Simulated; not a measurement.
A series of calculations on ZnS

### Scan

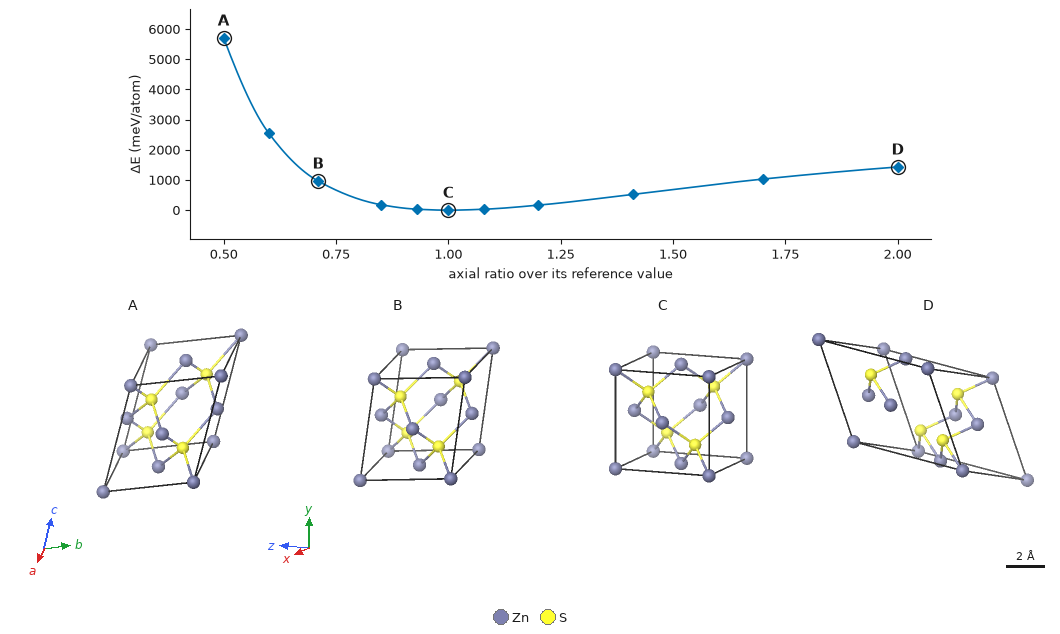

Crystalline ZnS (F-43m): the ratio of the cell's length along [111] to its lengths across, counted as 1 for the reference, is changed at fixed volume (a trigonal path), with the atoms kept at their fractional coordinates. x, y and z are the Cartesian axes of the input. The lettered frames are marked on the plot. A ball-and-stick model of the conventional cell (4 times the calculation's cell), seen slightly off an axis. Lengths and directions refer to the drawn axes.

The calculation used DFT PBEsol, scalar-relativistic, plane waves, PAW. Settings: plane-wave cutoff 420 eV; k-point mesh 10 × 10 × 10; occupations gaussian; smearing width 0.05 eV; no spin polarisation. Energies (free energies at the smearing named) are counted from the relaxed crystal.

**Describe the profile.**

The lowest computed point lies at the relative ratio 1.00 (0 meV/atom). The distortion takes the space group from F-43m to R3m. At the relative ratio 2.00 the cell of the drawing goes a 5.357 → 6.012 Å, b 5.357 → 6.012 Å, c 5.357 → 6.012 Å, α 90.0° → 120.0°, β 90.0° → 60.0°, γ 90.0° → 120.0°. The band gap on the mesh, 2.09 eV in the reference, closes at 1.41, 1.70, 2.00.

### Scan

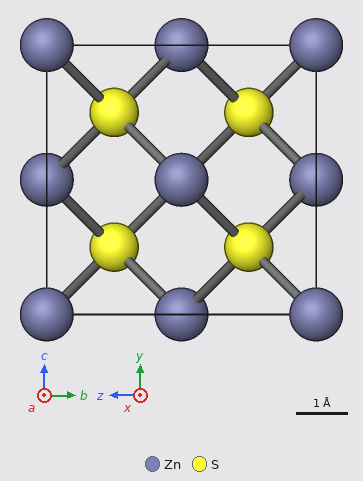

Energy scan for a crystal of ZnS (F-43m), in which the cell is strained along z alone, with the atoms kept at their fractional coordinates. x, y and z are the Cartesian axes of the input. The picture shows the reference cell. A ball-and-stick model of the conventional cell (4 times the calculation's cell), seen along the a axis. Lengths and directions refer to the drawn axes.

The calculation used DFT PBEsol, scalar-relativistic, plane waves, PAW. Set-up: plane-wave cutoff 420 eV; k-point mesh 10 × 10 × 10; occupations gaussian; smearing width 0.05 eV; no spin polarisation. Energies (free energies at the smearing named) are counted from the relaxed crystal.

```
CELL_PARAMETERS angstrom
0.00000 2.67826 2.67826
2.67826 0.00000 2.67826
2.67826 2.67826 0.00000
ATOMIC_POSITIONS crystal
Zn 0.00000 0.00000 0.00000
S 0.75000 0.75000 0.75000
```

Question: Give the energy at each point (the strain: −0.1500, −0.1125, −0.0750, −0.0375, 0.0000, 0.0375, 0.0750, 0.1125, 0.1312, 0.1500).

Answer:
```
 strain  ΔE (meV/atom)
−0.1500          160.9
−0.1125           88.2
−0.0750           38.2
−0.0375            9.3
 0.0000            0.0
 0.0375            8.8
 0.0750           34.1
 0.1125           74.4
 0.1312           99.7
 0.1500          128.3
```

Of the computed points the lowest is at the strain 0.00, 0.0 meV/atom. The end points stand at 160.9 meV/atom (−0.15) and 128.3 meV/atom (0.15). The distortion takes the space group from F-43m to I-4m2. At the strain −0.15 the cell of the drawing goes b 5.357 → 4.553 Å.

The computed profile:

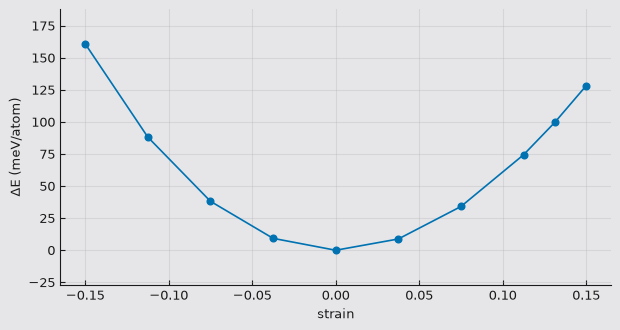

### Softest mode

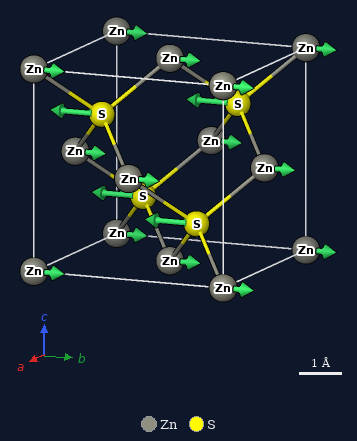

The lowest optical mode of crystalline ZnS relaxed at 20 GPa, space group F-43m (No. 216), at the zone centre. The green arrows give the relative displacements of the atoms. The picture is a ball-and-stick view of the conventional cell (4 times the calculation's cell), seen slightly off an axis. Lengths and directions refer to the drawn axes.

Computed with DFT LDA, scalar-relativistic, plane waves, PAW.

The input:
```yaml
crystal:
  lattice:
    - [0.0, 2.5095130972, 2.5095130972]
    - [2.5095130972, 0.0, 2.5095130972]
    - [2.5095130972, 2.5095130972, 0.0]
  atoms:
    - { symbol: Zn, position: [0.0, 0.0, 0.0] }
    - { symbol: S, position: [0.75, 0.75, 0.75] }
basis:
  ecutwfc: 420
kpoints:
  mp_grid: { grid: [10, 10, 10] }
hamiltonian:
  xc: lda
scf:
  occupations: { method: fixed }
output:
  eigenvalues: true
phonons:
  method: dfpt
  dielectric: true
  rigid_motions: translations
  eigenvectors: true
```

Run as
```bash
dft run input.yaml --threads 1 --pin off --max-ram 3072MiB --backend cpu --events-out ev --progress --plain --runs-dir out
```

Frequencies are those without the non-analytic (LO–TO) term.

Question: Is this crystal at a minimum with respect to the drawn distortion?

Answer: Yes: this softest mode has a real frequency, and so have all others here. That speaks for this wave vector alone: the rest of the zone isn't judged here. This is the T₂ mode (triply degenerate; one member of the set is drawn) at 379 cm⁻¹, the only optical level, infrared- and Raman-active by symmetry. The S sublattice moves against the Zn sublattice, along b; the kinetic energy is shared as S 67 %, Zn 33 %. Its infrared intensity is 8.9 (D/Å)²/amu for the set. The value is the transverse one; the longitudinal partner lies at 419 cm⁻¹.

Wall times, where recorded: PBEsol single point (20 runs, 2 atoms), 2.5 to 6.9 s each on one thread of Arm Neoverse V2; LDA phonon run, 57 s on one thread of Arm Neoverse V1. The times give a sense of scale, and aren't a controlled comparison. The hosts were shared, so the times are rough. The program was a development build.
